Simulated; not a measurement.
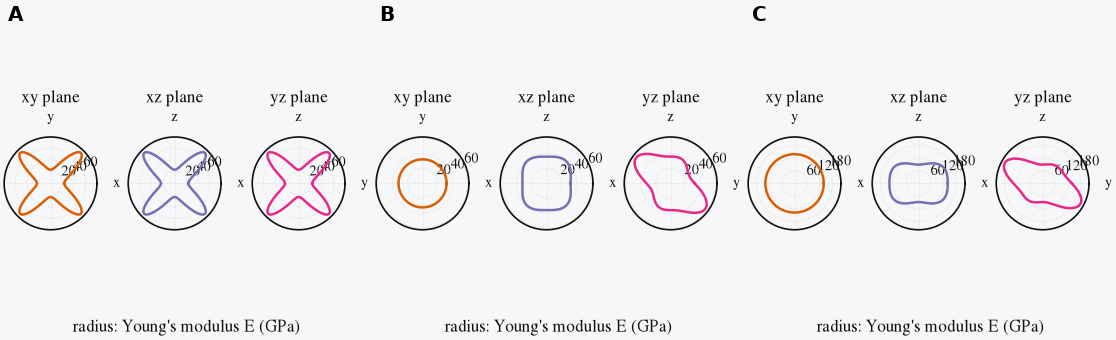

Each panel shows the Young's modulus as a function of direction in the xy, xz and yz planes for one of these solids: HgTe, P3_121 (No. 152), 29.9 Å³/atom, ions relaxed; InP₃, R-3m (No. 166), 19.6 Å³/atom, ions clamped; SiC₂N₄, Pn-3m (No. 224), 21.2 Å³/atom, ions clamped.

Computed with an electronic-structure code: elastic stress-strain coefficients at zero temperature from small strains of the given cell, Voigt order xx yy zz yz xz xy, Cartesian axes of the cell vectors; plane waves with PAW datasets, Γ-centred k mesh. Level: PBEsol, no spin polarisation.

Which panel belongs to which solid?

A is SiC₂N₄ (E along x, y, z: 23.2, 23.2, 23.2 GPa); B is HgTe (E along x, y, z: 32.1, 32.1, 35.8 GPa); C is InP₃ (E along x, y, z: 138, 138, 88.2 GPa).

For HgTe, limits of the calculation: a crossing between the sampled k points may be missed.

For InP₃, limits of the calculation: metal sensitive to the k mesh.

Cost: 3 timed runs behind this (PBEsol elastic-constant; inputs of 6 to 14 atoms) took 38 s to 22 min of wall time each, on 4 threads of Arm Neoverse N1 or Intel Xeon Platinum 8375C (Ice Lake). The hosts were shared, so the times are rough. The program was a development build.
